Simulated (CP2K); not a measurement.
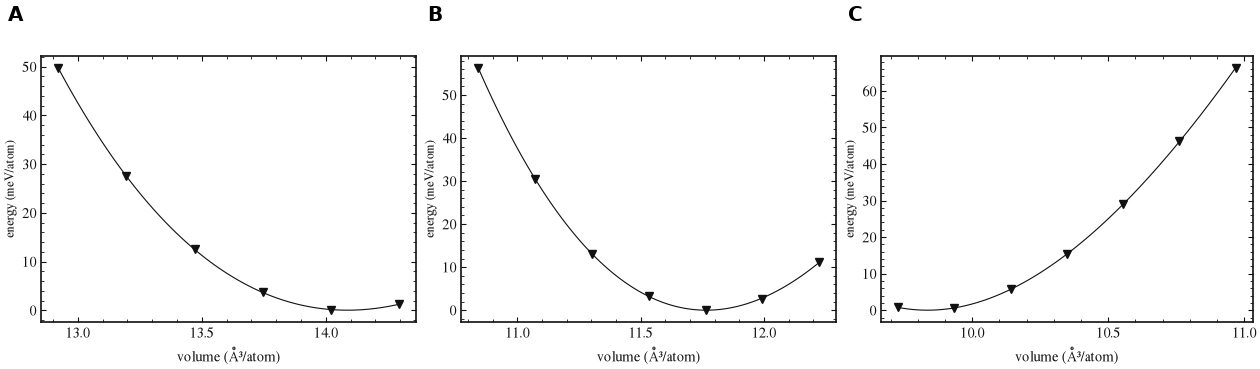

Each panel shows the energy against volume for one of these solids: MnRh, P4/mmm (No. 123); MnWO₄, P2/c (No. 13); NiO₂, C2/m (No. 12).

How it was computed, with CP2K 2026.2: DFT in Gaussian orbitals with a plane-wave density, collinear spins; energies at scaled volumes of the given cell, shape and fractions fixed, counted from the fit's minimum, third-order Birch-Murnaghan fit. Level: PBE, collinear spin.

> Match the panels to the solids.

A is MnRh (energy from 0.02 meV/atom to 49.79 meV/atom, V0 14.09 Å³/atom, B0 132 GPa); B is MnWO₄ (energy from 0.14 meV/atom to 56.34 meV/atom, V0 11.77 Å³/atom, B0 214 GPa); C is NiO₂ (energy from 0.66 meV/atom to 66.33 meV/atom, V0 9.835 Å³/atom, B0 205 GPa).

For MnRh, limits of the calculation: shape and atomic fractions are frozen while scaling, which makes layered, chain and framework solids too stiff.

For MnWO₄, limits of the calculation: shape and atomic fractions are frozen while scaling, which makes layered, chain and framework solids too stiff.

For NiO₂, limits of the calculation: shape and atomic fractions are frozen while scaling, which makes layered, chain and framework solids too stiff.

Run times: 3 timed runs behind this (PBE equation of state; inputs of 2 to 12 atoms) took 27 to 40 min of wall time each, on 1 to 2 threads of various AMD EPYC, Arm Neoverse and Intel Xeon processors. The hosts were shared, so the times are rough.
